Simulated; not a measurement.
ZrAl3

```
CELL_PARAMETERS angstrom
4.05239 0.00000 0.00000
0.00000 4.05239 0.00000
0.00000 0.00000 17.51241
ATOMIC_POSITIONS crystal
Al 0.00000 0.50000 0.00000
Al 0.50000 0.00000 0.50000
Al 0.50000 0.00000 0.00000
Al 0.00000 0.50000 0.50000
Al 0.00000 0.50000 0.25000
Al 0.50000 0.00000 0.75000
Al 0.50000 0.00000 0.25000
Al 0.00000 0.50000 0.75000
Al 0.00000 0.00000 0.37498
Al 0.50000 0.50000 0.87498
Al 0.00000 0.00000 0.62502
Al 0.50000 0.50000 0.12502
Zr 0.00000 0.00000 0.11886
Zr 0.50000 0.50000 0.61886
Zr 0.00000 0.00000 0.88114
Zr 0.50000 0.50000 0.38114
```

Space group I4/mmm; computed pressure about −4 GPa in this cell.

These are results of DFT, PAW plane waves, r2SCAN, not measurements.

Question: What will maps of the electron localisation function show?

Answer: Zr–Al (3.06 Å): the ELF peaks at about 0.65 in the valence shell of Al, 1.1 Å from its nucleus, and drops to about 0.15 between the two atoms.

Question: How much charge does the calculation move between the atoms?

Answer: Electrons move from Zr towards Al. Bader charges: Al −0.35 to −0.25 and Zr +0.88 e.

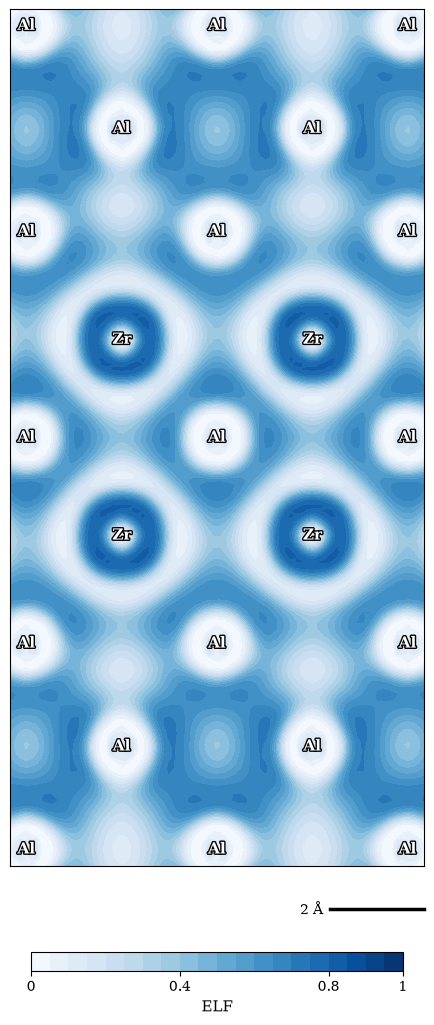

Computed electron localisation function on the (100) plane of the conventional cell. 

Core electrons are frozen (PAW), and the valence fields are smoothed inside the atomic spheres.

The run behind this (8 atoms in its input) took 4.6 min on one thread (processor not recorded). The program was a development build.
